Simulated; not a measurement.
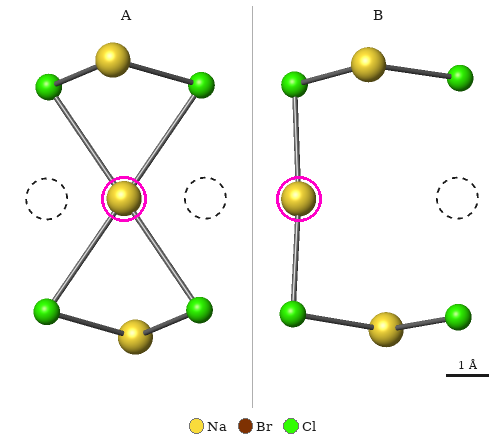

A vacancy jump of sodium in Na$_{3}$BrCl$_{2}$ (I4/mmm phase), in a cell of charge −1 (on a uniform background) with 23 atoms, whose images lie 8.1 Å apart. One frame is the relaxed vacancy; in the other the neighbouring Na atom (ringed) was set half-way along its jump of 3.94 Å and all atoms were relaxed in the symmetry of that start. Dashed circles mark empty sites. Style: ball-and-stick. Shown: the slice 3.8 Å thick through the jump, out to 4.4 Å from its middle, across the jump.

Theory: DFT PBEsol, scalar-relativistic, plane waves, PAW. (plane-wave cutoff 420 eV; k-point mesh 4 × 4 × 2; occupations gaussian; smearing width 0.05 eV; no spin polarisation; atoms relaxed in a fixed cell; force threshold 0.02 eV/Å).

Which frame is the half-way one, and how far apart are the two in energy?

Answer. Frame A is the half-way start after relaxation. It lies 0.54 eV above the relaxed vacancy. The atom stays half-way, on the straight line. The symmetry of the start was kept and can hold it there, so for a path with one hump at the middle this is the barrier or an upper bound to it. There it has 2 Cl as nearest neighbours, the closest at 2.50 Å. The gap on the mesh is 4.60 eV with the relaxed vacancy and 4.49 eV half-way.

Limits of the set-up: the periodic images lie only 8.1 Å apart, so the values are limited by the cell's size; the cell is charged, on a uniform background, and energies carry no finite-size correction.

Cost: of two of the runs behind this (PBEsol relaxation; inputs of 23 atoms), the shorter took 38 s of wall time and the longer 58 s, on 4 threads of AMD EPYC 9R45 (Zen 5). Launch command: `dft run input.yaml --threads 4 --pin off --max-ram 9216MiB --backend cpu --events-out ev --progress --plain --runs-dir out`. The hosts were shared, and the program was a development build.
